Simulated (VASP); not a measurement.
Input

```
PREC = Accurate
ENCUT = 520
EDIFF = 1E-6
ISMEAR = 0
SIGMA = 0.1
LREAL = F
LASPH = T
NELM = 100
ALGO = Fast
ISIF = 2
LWAVE = F
LCHARG = T
GGA = PE
LELF = T
LVHAR = T
NBANDS = 33
```

Launched as:

```sh
cat potpaw_PBE.64/Cs_sv/POTCAR potpaw_PBE.64/Se/POTCAR > POTCAR
mpirun -np 1 vasp_std > vasp.out
```

Below, planes, directions and counts refer to the conventional cell (a = 10.43 Å, b = 21.27 Å, c = 5.59 Å, α = 90.00°, β = 90.00°, γ = 90.00°).

Space group Fdd2; a structure from a database of computed crystals, not necessarily the ambient phase.

Theory: Kohn-Sham DFT of a periodic cell, PBE, VASP PAW PBE potentials, recommended in VASP 6.6.1.

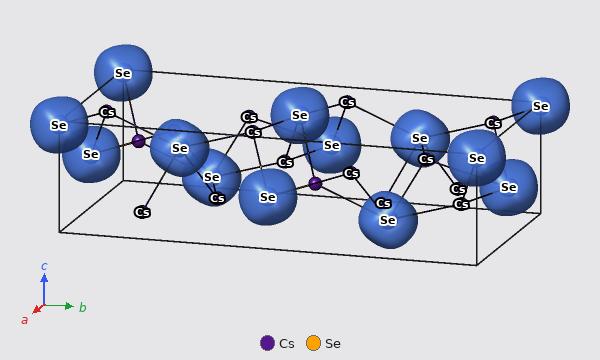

Cs2Se. Isosurface of the ELF at 0.75 (blue), seen slightly off an axis. Core shells and regions of very low density are left out. Sticks mark near contacts.

Core electrons are frozen (PAW), and the valence fields are smoothed inside the atomic spheres.

Where are the electrons localised?

At this value the surface marks out eight regions wrapped around Se (the valence shell of each), counted in one cell of 24 atoms. Any copies at cell faces, edges or corners count once.

Values along the shortest contacts:
Cs–Se (3.51 Å): the ELF is about 0.10 at the midpoint; an ionic contact with no shared pair. Cs–Se (3.66 Å): the ELF is about 0.10 at the midpoint; a closed-shell, largely ionic contact.

Cost: the PBE single point behind this (6 atoms in its input) took 7.6 min of wall time on one MPI rank of Intel Xeon Platinum 8488C (Sapphire Rapids). The host was shared with other jobs, which can slow a run.
